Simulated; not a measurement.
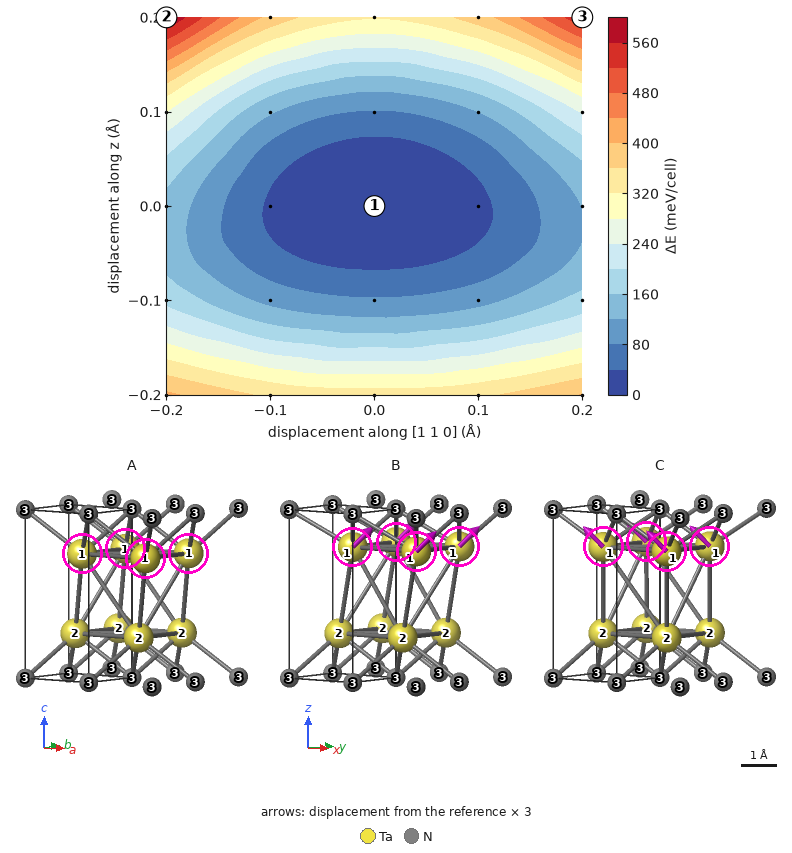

Energy scan for crystalline Ta$_{2}$N (P-3m1), in which Ta1 (one in each cell of 3 atoms) is moved over the plane of the Cartesian directions [1 1 0] and z, all else fixed. The map is interpolated between the computed points (dots). The frames are shuffled; each belongs to one numbered point. The picture is a ball-and-stick view of the cell of the calculation, repeated 2 × 2 × 1 with one cell outlined, seen nearly along the normal of the scanned plane. The ringed atoms are those of the scanned coordinates. Purple arrows: displacements from the reference.

These are results of an electronic-structure code, DFT PBE, scalar-relativistic, plane waves, PAW, not measurements. Set-up: plane-wave cutoff 420 eV; k-point mesh 18 × 18 × 10; occupations gaussian; smearing width 0.15 eV; no spin polarisation. Energies (free energies at the smearing named) are counted from the relaxed crystal.

> Which frame belongs to which numbered point?

Point 1 is frame A, at (0.00, 0.00) and 0 meV/cell; 2 is frame C, at (−0.20, 0.20) and 599 meV/cell; 3 is frame B, at (0.20, 0.20) and 549 meV/cell. In pairs of (displacement along [1 1 0] (Å); displacement along z (Å)): the lowest computed point lies at (0.00, 0.00) (0 meV/cell), the highest at (−0.20, 0.20) (599 meV/cell).  Over the ranges scanned the energy rises more along the second axis, the displacement along z.

Run times: 25 of the runs behind this (PBE single point; inputs of 3 atoms) took 3.2 to 24 s of wall time each (median 16 s), on 1 to 2 threads of AMD EPYC 9R45 (Zen 5) or Intel Xeon Platinum 8259CL (Skylake/Cascade Lake). Launch command of the longest: `dft run input.yaml --threads 2 --pin off --max-ram 5120MiB --backend cpu --events-out ev --progress --plain --runs-dir out`. The hosts were shared with other jobs. The program was a development build.
